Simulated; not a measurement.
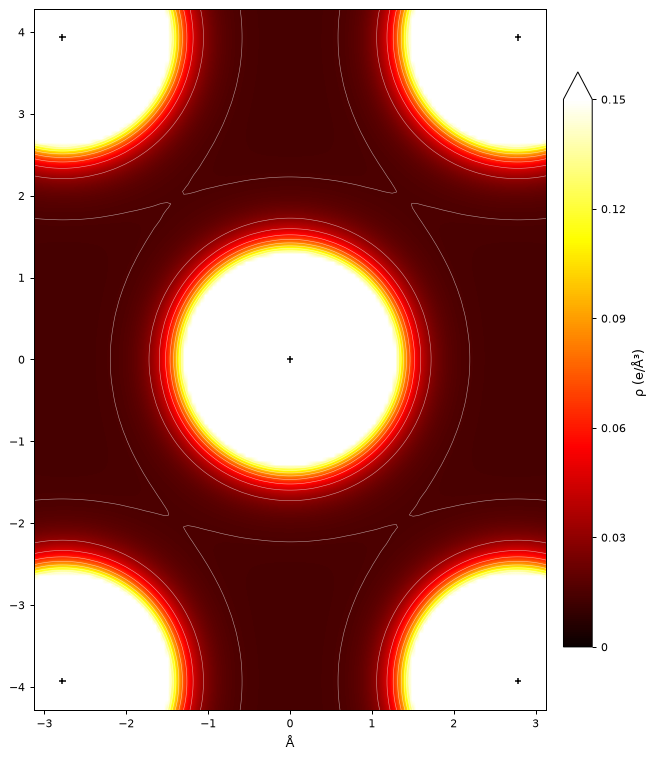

The valence charge density (pseudo) on a plane through atoms (crosses mark nuclei in the plane).

Level of theory: Kohn-Sham DFT of a periodic cell, PBEsol, built-in PAW.

Candidates:
A. Ge, a = 5.26 Å, b = 5.77 Å, c = 10.23 Å, α = 90.00°, β = 90.00°, γ = 90.00°. Space group Fmmm; a cell that goes back to a database of computed crystals (as listed there, or changed since), not necessarily the ambient phase; computed pressure about −4 GPa in this cell.
B. Rb, a = 5.56 Å, b = 5.56 Å, c = 5.56 Å, α = 90.00°, β = 90.00°, γ = 90.00°. Space group Im-3m.

> Which system is this?

Candidate B: Rb on the (11̄0) plane of the conventional cell, which holds Rb. Rb–Rb (4.82 Å): ρ at the midpoint is about 0.02 e/Å³.

Wall time of the runs: PBEsol cell relaxation, 2.9 s; PBEsol band structure (4 atoms), 12 s. They ran on 2 threads of Arm Neoverse V1. This isn't a like-for-like benchmark. The hosts were shared, and the program was a development build.
